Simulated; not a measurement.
## WSe2: a failed or faulty run and its cure

System: WSe2 (P2₁/m, 6 atoms in the cell, total charge +10).
Method of the first run: DFT, PBE, dispersion d3bj, plane waves, PAW, no spin polarisation.

The structure derives from an entry of the Crystallography Open Database. Some settings of this run were made unusual or wrong on purpose. Text and figures count atoms from 1; the logs count them from 0 in places.

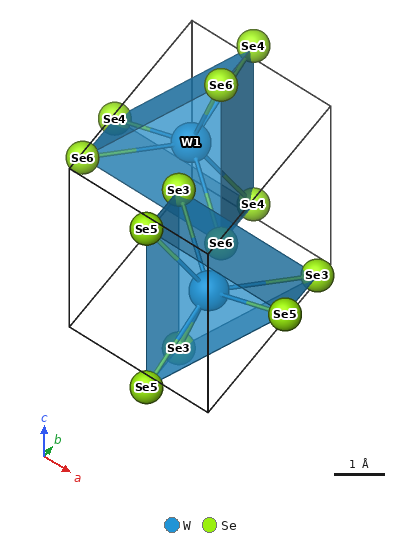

**Figure 1.** The structure (polyhedral view of the cell of the calculation, set on other vectors, seen slightly off an axis; polyhedra are completed across the faces of the cell; atoms are numbered from 1 in the order of the input).

**Input, the first run**
```yaml
crystal:
  lattice:
    - [3.2790275604, 0.0, 0.0]
    - [-1.6395137802, 2.839721167, 0.0]
    - [0.0, 0.0, 12.7886113462]
  atoms:
    - { symbol: W, position: [0.2142814901, 0.5795146687, 0.25] }
    - { symbol: W, position: [0.7857185099, 0.4204853313, 0.75] }
    - { symbol: Se, position: [0.4517233911, 0.753334204, 0.6182912225] }
    - { symbol: Se, position: [0.5482766089, 0.246665796, 0.1182912225] }
    - { symbol: Se, position: [0.4517233911, 0.753334204, 0.8817087775] }
    - { symbol: Se, position: [0.5482766089, 0.246665796, 0.3817087775] }
basis:
  ecutwfc: 420
kpoints:
  mp_grid: { grid: [12, 12, 2] }
hamiltonian:
  xc: pbe
  dispersion: d3bj
scf:
  occupations: { method: gaussian, width: 0.05 }
  max_iter: 80
output:
  forces: true
  eigenvalues: true
  stress: true
total_charge: 10
```

Launched with:
```bash
dft run input.yaml --threads 2 --pin off --max-ram 5120MiB --backend cpu --events-out ev --progress --plain --runs-dir out
```

Hardware: 2 threads of Intel Xeon @ 2.70GHz, 189 GiB of memory available, shared host.

**Output, shortened to warnings, some set-up lines, iterations and results (the first run)**
```
Basis set: ecut = 420 eV, 2347 PW (Γ), exchange–correlation on 48×48×180 points (8 copies of the dense FFT grid, shifted against one another)
Symmetry: 4 space group operations
k-points: 148 of 288
Initial density: superposition of atomic densities (neutral atoms scaled as one to the charged cell's electrons: chi_scale 0, normalization atom), corrected by the library's trained network
[...]
SCF iter   1: F=—  HF=-42824.709136 eV  |F-HF|=—  |Δ(HF+E_count)|=         —  Δρ=3.36e-1  dr2=1.45e2  ethr=1.77e-3  ⟨swp⟩=7.1  Hψ=28919  notcnv=0  defer=1
SCF iter   2: F=—  HF=-42785.772487 eV  |F-HF|=—  |Δ(HF+E_count)|=    3.89e1  Δρ=1.58e-1  dr2=9.42e1  ethr=1.77e-3  ⟨swp⟩=5.4  Hψ=20391  notcnv=0  defer=606
SCF iter   3: F=—  HF=-42769.144004 eV  |F-HF|=—  |Δ(HF+E_count)|=    1.66e1  Δρ=4.06e-2  dr2=3.11e0  ethr=1.77e-3  ⟨swp⟩=4.4  Hψ=22607  notcnv=0  defer=502
SCF iter   4: F=—  HF=-42768.339277 eV  |F-HF|=—  |Δ(HF+E_count)|=   8.05e-1  Δρ=1.07e-2  dr2=2.91e-1  ethr=1.77e-3  ⟨swp⟩=3.8  Hψ=17833  notcnv=0  defer=417
SCF iter   5: F=—  HF=-42768.321547 eV  |F-HF|=—  |Δ(HF+E_count)|=   1.77e-2  Δρ=2.61e-3  dr2=6.45e-3  ethr=3.55e-4  ⟨swp⟩=5.9  Hψ=17257  notcnv=0  defer=519
SCF iter   6: F=—  HF=-42768.328717 eV  |F-HF|=—  |Δ(HF+E_count)|=   7.17e-3  Δρ=6.22e-4  dr2=1.04e-3  ethr=7.86e-6  ⟨swp⟩=2.7  Hψ=16040  notcnv=0  defer=531
SCF iter   7: F=—  HF=-42768.328540 eV  |F-HF|=—  |Δ(HF+E_count)|=   1.76e-4  Δρ=1.82e-4  dr2=4.28e-5  ethr=1.27e-6  ⟨swp⟩=2.0  Hψ=12652  notcnv=0  defer=531
SCF iter   8: F=—  HF=-42768.328590 eV  |F-HF|=—  |Δ(HF+E_count)|=   4.96e-5  Δρ=4.27e-5  dr2=2.23e-6  ethr=5.22e-8  ⟨swp⟩=2.0  Hψ=12675  notcnv=0  defer=531
SCF iter   9: F=—  HF=-42768.328591 eV  |F-HF|=—  |Δ(HF+E_count)|=   8.55e-7  Δρ=9.22e-6  dr2=1.18e-7  ethr=2.71e-9  ⟨swp⟩=2.3  Hψ=11580  notcnv=0  defer=531
SCF iter  10: F=-42768.328591 eV  HF=-42768.328591 eV  |F-HF|=2.98e-10  |Δ(HF+E_count)|=   3.00e-8  Δρ=1.83e-6  dr2=3.75e-9  ethr=1.22e-10  ⟨swp⟩=10.5  Hψ=31841  notcnv=0
SCF 1 converged in 10 iterations: F = -42768.328591 eV  dr2 = 3.75e-9
SCF converged after 10 iterations
Free energy (F): -42768.328591 eV
Harris-Foulkes:  -42768.328591 eV  (|F-HF|=2.98e-10)
Internal energy: -42768.322677 eV  (E = F + TS)
E sigma→0 (E₀):  -42768.325634 eV
Entropy (-TS):   -0.005913 eV (-0.986 meV/atom)
Fermi energy:    10.584531 eV
--- Per-component energies (eV) ---
  E_band       = -1885.667978
  E_kinetic    = 1179.416310
  E_local      = -10987.031834  (includes V_loc(G=0)·N_el)
  E_nonlocal   = -2363.683607
  E_hartree    = 5211.555859
  E_xc         = -831.252662
  E_vxc        = -715.633515  (∫ρ·V_xc dr)
  E_paw        = -24790.842185  (= ΣΔE_a)
  E_vpaw       = 578.155152  (= ΣTr[D̂ρ^β])
  E_aug_tail   = -0.002528  (compensation charges beyond the density's cutoff)
  E_ewald      = -10183.628077
  E_disp       = -2.853953  (pairwise vdW)
  E_smearing   = -0.005913  (= −TS)
  E_closure    = -0.000000  (closes the sum)
  E_deformation_potential = 193.184091  (in the stress; not in F)
  Σ components = -42768.328591   (vs F -42768.328591, Δ=0.00e0)
--- Forces (eV/Å), atoms counted from 1 ---
  atom   1  W      0.01927062     0.04163499     0.00000000
  atom   2  W     -0.01927062    -0.04163499    -0.00000000
  atom   3  Se    -0.00165580    -0.00943193    -3.95432413
  atom   4  Se     0.00165580     0.00943193    -3.95432413
  atom   5  Se    -0.00165580    -0.00943193     3.95432413
  atom   6  Se     0.00165580     0.00943193     3.95432413
  max |Σ_I F_I| component: 3.47e-18 eV/Å
--- Stress (GPa, compression-positive) ---
       21.703376      -0.650652       0.000000
       -0.650652      22.992218      -0.000000
        0.000000      -0.000000      16.525580
  P = ⅓ Tr σ = 20.4071 GPa (204.071 kbar)
```

### What went wrong, and how is the input to be mended?

This input holds a deliberate fault: a charge that the system can't hold (`total_charge`). So large a charge makes the cell unphysical, and its energy depends on the uniform background. The program still converged; that alone doesn't make its numbers results for the intended system.

A run of the same system that converges differs from this input as follows (lines with − go, lines with + come):
```diff
-  max_iter: 80
-total_charge: 10
```

**Output, shortened to warnings, some set-up lines, iterations and results (the second run)**
```
Basis set: ecut = 420 eV, 2347 PW (Γ), exchange–correlation on 48×48×180 points (8 copies of the dense FFT grid, shifted against one another)
Symmetry: 4 space group operations
k-points: 148 of 288
Initial density: superposition of atomic densities (neutral atoms: chi_scale 0, normalization atom), corrected by the library's trained network
[...]
SCF iter   1: F=—  HF=-42651.927549 eV  |F-HF|=—  |Δ(HF+E_count)|=         —  Δρ=4.42e-3  dr2=6.84e-3  ethr=1.77e-3  ⟨swp⟩=6.2  Hψ=30008  notcnv=0  defer=6
SCF iter   2: F=—  HF=-42651.935975 eV  |F-HF|=—  |Δ(HF+E_count)|=   8.43e-3  Δρ=2.57e-3  dr2=1.95e-3  ethr=7.43e-6  ⟨swp⟩=2.0  Hψ=13282  notcnv=0  defer=30
SCF iter   3: F=—  HF=-42651.940007 eV  |F-HF|=—  |Δ(HF+E_count)|=   4.03e-3  Δρ=7.42e-4  dr2=8.64e-4  ethr=2.12e-6  ⟨swp⟩=2.0  Hψ=10720  notcnv=0  defer=3
SCF iter   4: F=—  HF=-42651.940110 eV  |F-HF|=—  |Δ(HF+E_count)|=   1.04e-4  Δρ=8.34e-5  dr2=4.78e-6  ethr=9.39e-7  ⟨swp⟩=2.3  Hψ=11483  notcnv=0  defer=3
SCF iter   5: F=—  HF=-42651.940144 eV  |F-HF|=—  |Δ(HF+E_count)|=   3.40e-5  Δρ=3.11e-5  dr2=9.08e-7  ethr=5.19e-9  ⟨swp⟩=2.0  Hψ=13144  notcnv=0  defer=3
SCF iter   6: F=—  HF=-42651.940146 eV  |F-HF|=—  |Δ(HF+E_count)|=   1.60e-6  Δρ=6.59e-6  dr2=8.98e-8  ethr=1.09e-10  ⟨swp⟩=6.5  Hψ=38839  notcnv=0
SCF iter   7: F=-42651.940146 eV  HF=-42651.940146 eV  |F-HF|=3.62e-9  |Δ(HF+E_count)|=   3.00e-8  Δρ=3.69e-6  dr2=3.53e-8  ethr=9.76e-11  ⟨swp⟩=4.1  Hψ=28770  notcnv=0
SCF 1 converged in 7 iterations: F = -42651.940146 eV  dr2 = 3.53e-8
SCF converged after 7 iterations
Free energy (F): -42651.940146 eV
Harris-Foulkes:  -42651.940146 eV  (|F-HF|=3.62e-9)
Internal energy: -42651.940146 eV  (E = F + TS)
E sigma→0 (E₀):  -42651.940146 eV
Fermi energy:    13.823375 eV
--- Per-component energies (eV) ---
  E_band       = -1648.110780
  E_kinetic    = 1380.256781
  E_local      = -11084.127722  (includes V_loc(G=0)·N_el)
  E_nonlocal   = -2379.713315
  E_hartree    = 5342.819431
  E_xc         = -953.656632
  E_vxc        = -874.389191  (∫ρ·V_xc dr)
  E_paw        = -24771.034144  (= ΣΔE_a)
  E_vpaw       = 624.234727  (= ΣTr[D̂ρ^β])
  E_aug_tail   = -0.002514  (compensation charges beyond the density's cutoff)
  E_ewald      = -10183.628077
  E_disp       = -2.853953  (pairwise vdW)
  E_smearing   = -0.000000  (= −TS)
  E_closure    = -0.000000  (closes the sum)
  Σ components = -42651.940146   (vs F -42651.940146, Δ=0.00e0)
--- Forces (eV/Å), atoms counted from 1 ---
  atom   1  W      0.06394149     0.09567527     0.00000000
  atom   2  W     -0.06394149    -0.09567527    -0.00000000
  atom   3  Se     0.01585896    -0.03947900     0.08006852
  atom   4  Se    -0.01585896     0.03947900     0.08006852
  atom   5  Se     0.01585896    -0.03947900    -0.08006852
  atom   6  Se    -0.01585896     0.03947900    -0.08006852
  max |Σ_I F_I| component: 1.39e-17 eV/Å
--- Stress (GPa, compression-positive) ---
        0.068756      -0.282648       0.000000
       -0.282648       0.311753      -0.000000
        0.000000      -0.000000       0.746435
  P = ⅓ Tr σ = 0.3756 GPa (3.756 kbar)
```

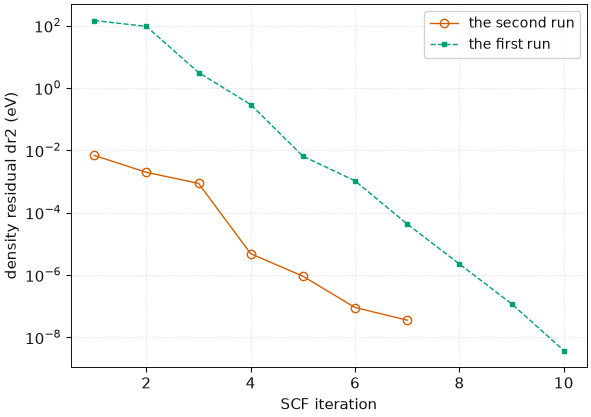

**Figure 2.** Convergence of the two runs: density residual dr2 against the SCF iteration. The second run takes 7 iterations in all, and the first run takes 10.

**The two runs side by side**

| quantity | the first run | the second run |
| --- | --- | --- |
| outcome | converged | converged |
| free energy per atom (eV) | −7128.0548 | −7108.6567 |
| energy per atom, smearing taken to zero (eV) | −7128.0543 | −7108.6567 |
| gap on the mesh (eV) | 0.00 | 0.87 |
| pressure (GPa) | 20.41 | 0.38 |
| largest force (eV/Å) | 3.954 | 0.115 |
| SCF iterations | 10 | 7 |
| irreducible k-points | 148 | 148 |
| plane waves at Γ | 2347 | 2347 |
| wall time (shared host) | 34 s | 26 s |

The total energies belong to different systems, so their difference says nothing on which is more stable or more accurate. A gap of 0.87 eV opens on the mesh, where the first run has none. The pressure goes from 20.41 to 0.38 GPa. The largest force goes from 3.954 to 0.115 eV/Å. A charged cell is computed with a uniform neutralising background, so its energy and pressure depend on the cell and aren't those of a real crystal. The SCF takes 7 iterations against 10.

Notes on the second run: Spin–orbit coupling is left out, which matters for W.
